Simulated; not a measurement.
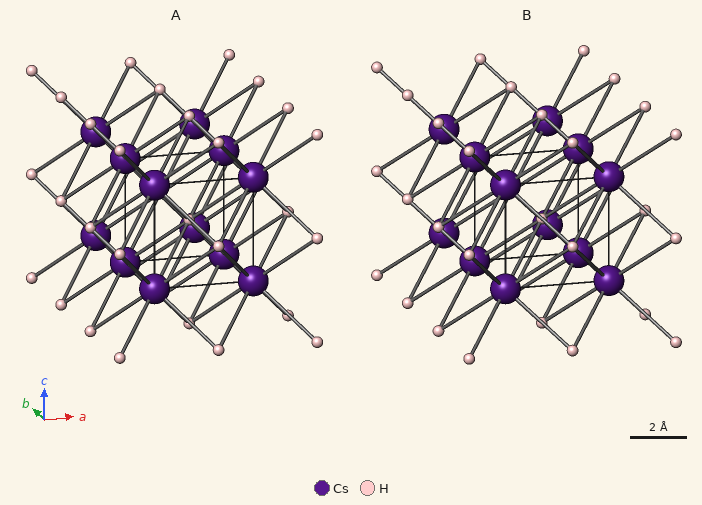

Two geometries of crystalline CsH (set up in Pm-3m): one is the relaxed structure, the other was perturbed away from it. The picture is a ball-and-stick view of the cell of the calculation, repeated 1 × 2 × 1 with one cell outlined, seen slightly off an axis.

Computed with DFT PBE, scalar-relativistic, plane waves, PAW. Settings: plane-wave cutoff 420 eV; k-point mesh 6 × 6 × 6; occupations gaussian; smearing width 0.02 eV; no spin polarisation.

### Which is the distorted one, and what does the distortion cost?

Structure A is the perturbed one. Biaxial strain in the a–b plane, −4.5 %, is applied. The c axis and the atoms are relaxed. The volume changes by −9.0 %, with a = b 3.854 → 3.680 Å (−4.5 %), c 3.854 → 3.846 Å (−0.2 %). No atom moves by more than 0.005 Å relative to the cell. Some distances before and after: Cs–H 3.337 → 3.236 Å. The space group (tolerance 0.01 Å) goes from Pm-3m (No. 221) to P4/mmm (No. 123). The energy rises by 15.3 meV per atom. Pressure: 0.0 GPa before, 1.4 GPa after. The principal stresses (compression positive) are 0.0 GPa along c and 2.1 GPa across it. The gap on the k-mesh goes from 2.61 to 2.51 eV.

Wall times with 2 atoms in the input, where recorded: PBE single point, 0.56 s; PBE cell relaxation, 3.3 s. They ran on one thread (processor not recorded). The times give a sense of scale, and aren't a controlled comparison. The program was a development build.
